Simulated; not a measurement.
The coordinates of a crystal:

```
CELL_PARAMETERS angstrom
3.61886 0.00000 0.00000
0.00000 3.61886 0.00000
0.00000 0.00000 3.61886
ATOMIC_POSITIONS crystal
Ta 0.00000 0.00000 0.00000
Co 0.00000 0.50000 0.50000
Co 0.50000 0.50000 0.00000
Co 0.50000 0.00000 0.50000
```

Q: Describe what this structure looks like.

A: Formula: TaCo3. The space group is Pm-3m (No. 221); the lattice is primitive cubic. The structure is of the kind named Cu₃Au (L1₂) type. In the cell are 1 Ta, 3 Co, which makes 1 formula unit. Ta is linked to twelve Co in a cuboctahedral arrangement at 2.56 Å. The neighbours of Co are eight Co and four Ta in a cuboctahedral arrangement (2.56 Å to Co, 2.56 Å to Ta). Some metal-metal contacts may not be counted. The bonds build a three-dimensional framework.

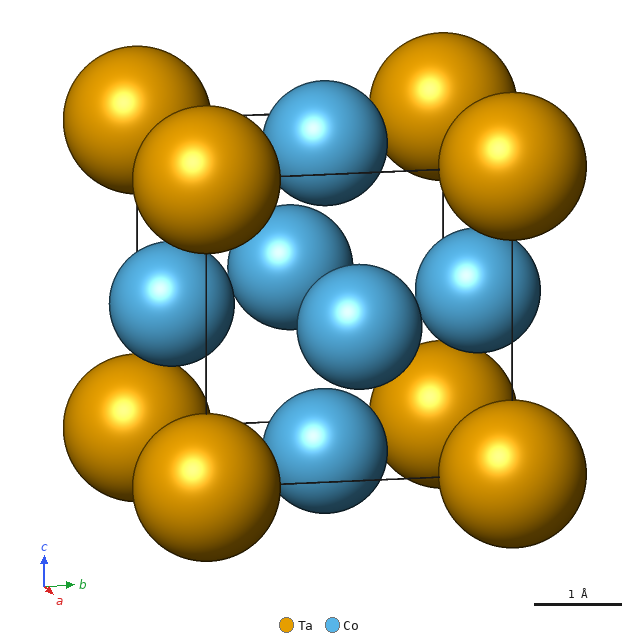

Shown here is a spheres-only view of the crystal, taken slightly off an axis. The conventional unit cell is outlined; an atom on or near a face, edge or corner is repeated at each equivalent position. Colours: tantalum orange, cobalt blue.

The structure was taken from a structure listed in the Materials Project. The structure drawn was relaxed with the program, DFT r2SCAN, scalar-relativistic, plane waves, PAW.

Timing: the r2SCAN cell relaxation behind this (4 atoms in its input) took 5.7 min on one thread of Arm Neoverse V1, with a peak memory of 0.68 GiB. Launch command: `dft run input.yaml --threads 1 --pin off --max-ram 2560MiB --backend cpu --events-out ev --progress --plain --runs-dir out`. The host was shared with other jobs. The program was a development build.
